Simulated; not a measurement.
System: SnSe, space group Fm-3m (No. 225).

Structure:
```xyz
2
Lattice="0.0000 3.0308 3.0308 3.0308 0.0000 3.0308 3.0308 3.0308 0.0000" Properties=species:S:1:pos:R:3 pbc="T T T"
Sn    0.0000    0.0000    0.0000
Se    3.0308    3.0308    3.0308
```

One of the inputs:
```
crystal:
  lattice:
    - [0.0, 2.9418755565, 2.9418755565]
    - [2.9418755565, 0.0, 2.9418755565]
    - [2.9418755565, 2.9418755565, 0.0]
  atoms:
    - { symbol: Sn, position: [0.0, 0.0, 0.0] }
    - { symbol: Se, position: [0.5, 0.5, 0.5] }
basis:
  ecutwfc: 420
kpoints:
  mp_grid: { grid: [10, 10, 10] }
hamiltonian:
  xc: pbe
scf:
  occupations: { method: gaussian, width: 0.02 }
output:
  forces: true
  stress: true
  eigenvalues: true
relax:
  adjacent_minimum: "off"
  f_tol: 0.008
  max_steps: 50
  cell: { stress_tol: 0.08, p_target: 5.0 }
```

Run as:
```bash
dft run input.yaml --threads 1 --pin off --max-ram 2560MiB --backend cpu --events-out ev --progress --plain --runs-dir out
```

How it was computed, with an electronic-structure code: volume, enthalpy and cell of a crystal along a series of hydrostatic pressures at zero temperature, keeping its symmetry; changes are against the given cell; the k mesh follows the cell and the gap; plane waves with PAW datasets, Γ-centred k mesh; energies extrapolated to zero smearing. Level: PBE, no spin polarisation.

wave cutoff 420 eV; occupations Gaussian; k mesh at zero pressure 10×10×10; smearing width at zero pressure 0.02 eV.

The change of b equals the change of a; the change of c equals the change of a.

What does the calculation give for the volume change, change of a and enthalpy change against applied pressure? The applied pressure takes the values −2, 0, 2, 5, 10, 20, 40 GPa.

The volume change falls from 4.64 % at applied pressure −2 GPa to −31.19 % at 40 GPa. The change of a falls from 1.52 % at applied pressure −2 GPa to −11.71 % at 40 GPa. The enthalpy change rises from −0.36 eV/atom at applied pressure −2 GPa to 5.57 eV/atom at 40 GPa.

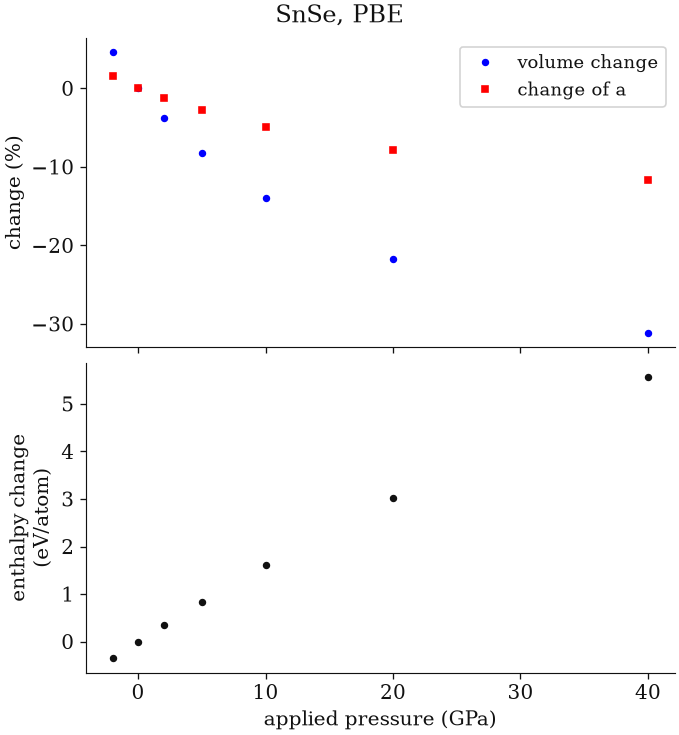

Limits of the calculation: a crossing between the sampled k points may be missed; narrow smearing for a metal.

Timing: 7 timed runs behind this (inputs of 2 atoms) took 9.7 to 18 s of wall time each (median 11 s), on one thread of Intel Xeon Platinum 8259CL (Skylake/Cascade Lake). Among them: PBE cell relaxation, 12 s. The hosts were shared with other jobs. The program was a development build.
